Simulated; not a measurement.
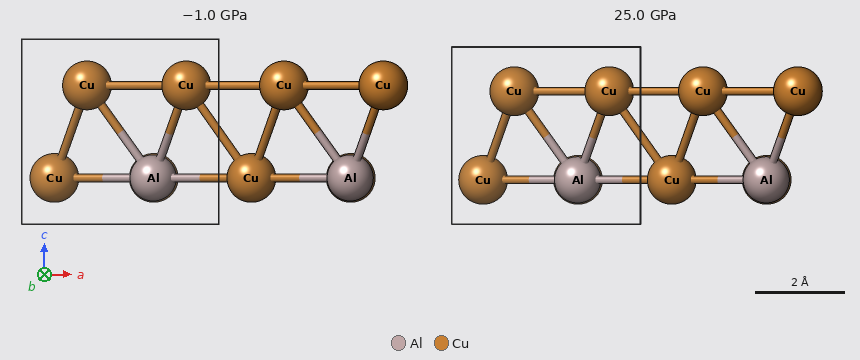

A crystal of AlCu3 (set up in P6_3/mmc), relaxed (cell and atoms) at several target pressures. The picture shows the first and the last member. A ball-and-stick model of the cell of the calculation, repeated 2 × 1 × 1 with one cell outlined, seen along the b axis.

Computed with an electronic-structure code: DFT PBEsol, scalar-relativistic, plane waves, PAW. Settings: plane-wave cutoff 420 eV; k-point mesh 12 × 12 × 8; occupations gaussian; smearing width 0.1 eV; no spin polarisation; cell and atoms relaxed; force threshold 0.008 eV/Å.

```
pressure (GPa)  volume (Å³/atom)  a (Å)  c (Å)
          −1.0            12.036  5.152  4.188
           0.0            11.955  5.141  4.179
           1.0                 ?      ?      ?
           4.0            11.660  5.098  4.144
          12.0            11.180  5.027  4.087
          25.0            10.574  4.934  4.012
```

Question: One row is withheld. What does the calculation give there?

Answer: Murnaghan's form V = V₀(1 + B′P/B₀)^(−1/B′), with V₀ = 11.955 Å³ from the row at zero pressure, fits the other rows with B₀ = 153 GPa and B′ = 4.47 (largest miss 0.003 Å³). At 1.0 GPa it gives 11.955 × (1 + 4.47 × 1.0/153)^(−1/4.47) = 11.878 Å³ per atom. The calculation gives 11.879 Å³/atom (a = 5.130 Å, c = 4.170 Å). The estimate is 0.001 Å³/atom too low. From the first member to the last: Cu–Cu 2.598 → 2.482 Å, Al–Cu 2.576 → 2.466 Å, Cu–Cu 2.561 → 2.455 Å.

The whole series:

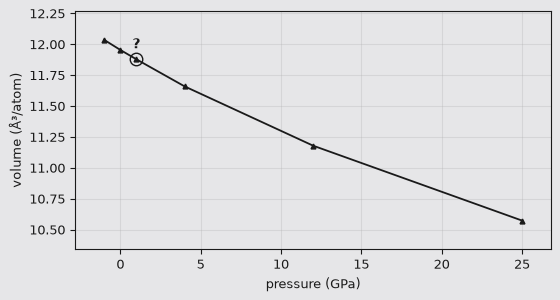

Whether another phase lies lower wasn't checked.

Cost: 6 of the runs behind this (inputs of 8 atoms) needed 20 to 78 s of wall time each (median 35 s), on 2 threads of Intel Xeon 6975P-C (Granite Rapids) or Intel Xeon Platinum 8488C (Sapphire Rapids). Of these: PBEsol cell relaxation, 78 s. Launch command of the longest: `dft run input.yaml --threads 2 --pin off --max-ram 7168MiB --backend cpu --events-out ev --progress --plain --runs-dir out`. The hosts were shared, and the program was a development build.
